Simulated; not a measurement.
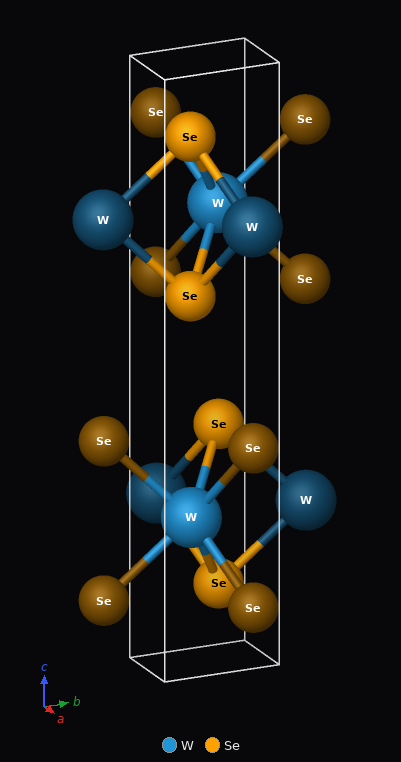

The image is a ball-and-stick drawing of a crystal, viewed slightly off an axis. One unit cell is framed, with atoms on its boundary repeated. Bonds that leave the box are completed with the atoms at their other ends, in fainter colours.

WSe2, a = 3.18 Å, b = 3.27 Å, c = 12.85 Å, α = 90.00°, β = 90.00°, γ = 119.07°.

Theory: DFT PBE+D3(BJ), scalar-relativistic, plane waves, PAW. Numerical settings: a 420 eV plane-wave basis, a 12×12×2 grid in reciprocal space, Gaussian smearing of 0.02 eV, no spin polarisation.

**Is it conducting or gapped at this level?**

A semiconductor at this level, with a gap of 0.87 eV.

**How far is the cell from zero pressure?**

The computed pressure is 2.2 GPa (compressed: it would expand). The stress isn't hydrostatic: its largest component is 6.6 GPa in size.

The structure was taken from a structure listed in the Materials Project. Later steps of the study changed the cell or its atoms. An electronic-structure calculation with the program was run on it.

The run behind this (6 atoms in its input, 2 SCF iterations) took 66 s (wall time) on one thread of Intel Xeon 6975P-C (Granite Rapids), with a peak memory of 0.89 GiB. The host was shared, so the time is rough. The program was a development build.
